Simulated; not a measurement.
System: TiO, space group Fm-3m (No. 225).

Starting cell:
```cif
data_structure
_symmetry_space_group_name_H-M 'P 1'
_symmetry_Int_Tables_number 1
_cell_length_a 3.0356
_cell_length_b 3.0356
_cell_length_c 3.0356
_cell_angle_alpha 60.000
_cell_angle_beta 60.000
_cell_angle_gamma 60.000
_cell_volume 19.78
loop_
_atom_site_label
_atom_site_type_symbol
_atom_site_fract_x
_atom_site_fract_y
_atom_site_fract_z
_atom_site_occupancy
Ti1 Ti 0.00000 0.00000 0.00000 1
O1 O 0.50000 0.50000 0.50000 1
```

Input of one of the runs behind the figure:
```
crystal:
  lattice:
    - [0.0, 2.1465, 2.1465]
    - [2.1465, 0.0, 2.1465]
    - [2.1465, 2.1465, 0.0]
  atoms:
    - { symbol: Ti, position: [0.0, 0.0, 0.0] }
    - { symbol: O, position: [0.5, 0.5, 0.5] }
kpoints:
  mp_grid: { grid: [16, 16, 16] }
  band_path:
    path:
      - [0.0, 0.0, 0.0]
      - [0.5, 0.0, 0.5]
      - [0.625, 0.25, 0.625]
      - [0.375, 0.375, 0.75]
      - [0.0, 0.0, 0.0]
      - [0.5, 0.5, 0.5]
      - [0.5, 0.25, 0.75]
      - [0.5, 0.0, 0.5]
    npoints: 14
scf:
  occupations: { method: fermi_dirac, width: 0.08 }
hamiltonian:
  xc: pbe
  pseudopotentials: { kind: paw }
output:
  forces: true
  stress: true
  eigenvalues: true
  efg: { contact_densities: true }
  populations: true
  bader: true
  dos: { projected: true, de: 0.2, e_range: [-14, 8] }
  write_density: true
  write_potential: true
  elf: true
  volumetric_format: npy
```

Run as:
```bash
dft run input.yaml --threads 1 --pin off --max-ram 2048MiB --backend cpu --events-out ev --progress --plain --runs-dir out
```

Calculation: periodic Kohn-Sham DFT of a crystal at fixed atoms, scaled to the stated factor times the given cell; pressure positive in compression. Level: PBE.

```tsv
setting	value
method	frozen-core PAW
relativity	scalar
k mesh	16×16×16
occupations	Fermi–Dirac
smearing width	0.08 eV
wave cutoff	420 eV
PAW set	soft_2
```

V(given) is 9.89 Å³/atom.

What does the calculation give for the pressure against V/V(given)? The V/V(given) takes the values 0.941, 0.970, 1.000, 1.030, 1.060.

The pressure falls from 13.4 GPa at V/V(given) 0.941 to −12.6 GPa at 1.060, and changes sign near 0.993. The volume at zero pressure from a fit of the pressures is 9.81 Å³/atom. The bulk modulus from that fit is 223 GPa.

```csv
V/V(given),pressure (GPa)
0.941,13.4
0.970,5.3
1.000,-1.7
1.030,-7.6
1.060,-12.6
```

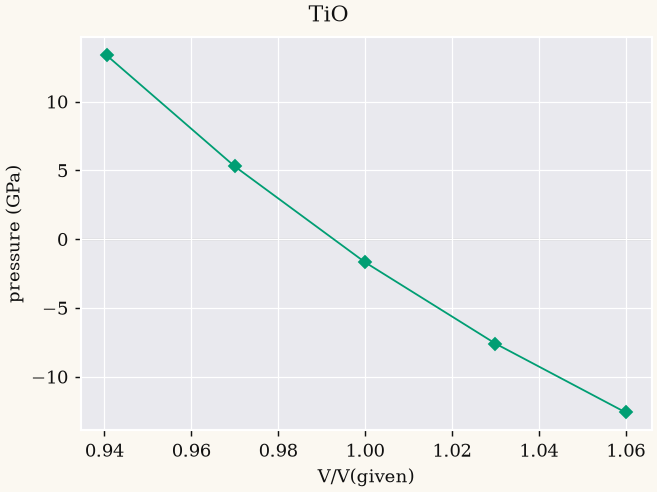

Cost: 5 timed runs behind this (inputs of 2 atoms) took 6.3 to 23 s of wall time each (median 8.3 s), on one thread of Arm Neoverse N1. The hosts were shared, and the program was a development build.
